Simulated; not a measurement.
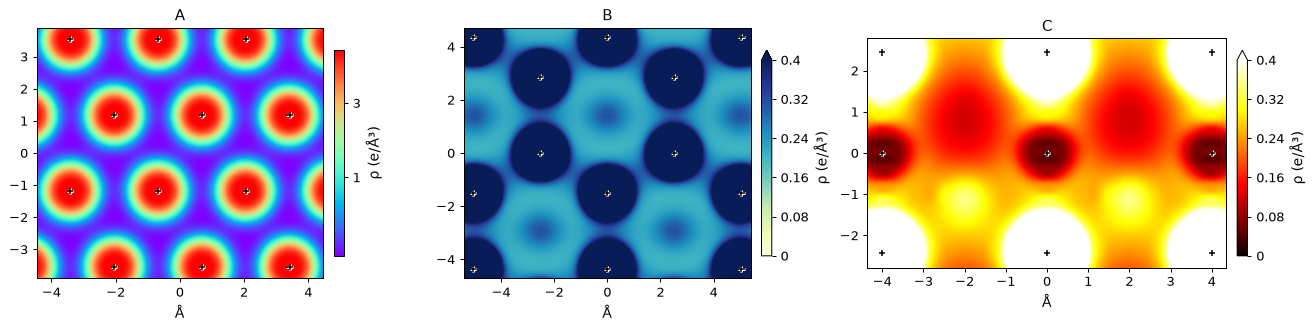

The valence charge density (pseudo) of 3 systems, each on a plane through atoms (crosses mark nuclei in the plane).

All numbers below come from DFT r2SCAN, scalar-relativistic, plane waves, PAW.

System 1: Ta$_{2}$Si, the (11̄0) plane of the conventional cell. Space group I4/mcm; a cell that goes back to a database of computed crystals (as listed there, or changed since), not necessarily the ambient phase.

```
Ta Si
1.0
     6.17553    0.00000    0.00000
     0.00000    6.17553    0.00000
     0.00000    0.00000    5.04728
Ta Si
8 4
Direct
  0.33641 0.16359 0.50000
  0.83641 0.66359 0.00000
  0.33641 0.83641 0.00000
  0.83641 0.33641 0.50000
  0.16359 0.33641 0.00000
  0.66359 0.83641 0.50000
  0.66359 0.16359 0.00000
  0.16359 0.66359 0.50000
  0.00000 0.00000 0.25000
  0.50000 0.50000 0.75000
  0.00000 0.00000 0.75000
  0.50000 0.50000 0.25000
```

System 2: Al$_{3}$Ni$_{2}$, the (100) plane of the conventional cell. Space group P-3m1; a cell that goes back to a database of computed crystals (as listed there, or changed since), not necessarily the ambient phase; computed without spin polarisation.

```
CELL_PARAMETERS angstrom
4.00672 0.00000 0.00000
-2.00336 3.46992 0.00000
0.00000 0.00000 4.86153
ATOMIC_POSITIONS crystal
Al 0.00000 0.00000 0.00000
Al 0.33333 0.66667 0.64844
Al 0.66667 0.33333 0.35156
Ni 0.33333 0.66667 0.14621
Ni 0.66667 0.33333 0.85379
```

System 3: Mo, the (001) plane of the conventional cell. Space group P6/mmm; a structure from a database of computed crystals, not necessarily the ambient phase; changed on purpose from its base cell (strain +0.000 along x and y, -0.030 along z, atoms carried along); computed pressure about 8 GPa in this cell; computed without spin polarisation.

```xyz
1
Lattice="2.7355 0.0000 0.0000 -1.3678 2.3690 0.0000 0.0000 0.0000 2.4785" Properties=species:S:1:pos:R:3 pbc="T T T"
Mo    0.0000    0.0000    1.2393
```

### Which map belongs to which system?

Panel A is system 3, Mo: the plane holds Mo. Mo–Mo (2.74 Å): the density is about 0.37 e/Å³ at the midpoint. Panel B is system 1, Ta$_{2}$Si: the plane holds Ta. Ta–Ta (2.86 Å): the density is about 0.31 e/Å³ at the midpoint. Panel C is system 2, Al$_{3}$Ni$_{2}$: the plane holds Al and Ni. Al–Ni (2.42 Å): ρ is about 0.34 e/Å³ halfway.

Cost: 3 timed runs behind this (r2SCAN single point) took 20 to 96 s of wall time each, on one thread of Intel Xeon at 2.5 GHz (Skylake/Cascade Lake). Launch command: `dft run input.yaml --threads 1 --pin off --max-ram 2560MiB --backend cpu --events-out ev --progress --plain --runs-dir out`. The hosts were shared with other jobs. The program was a development build.
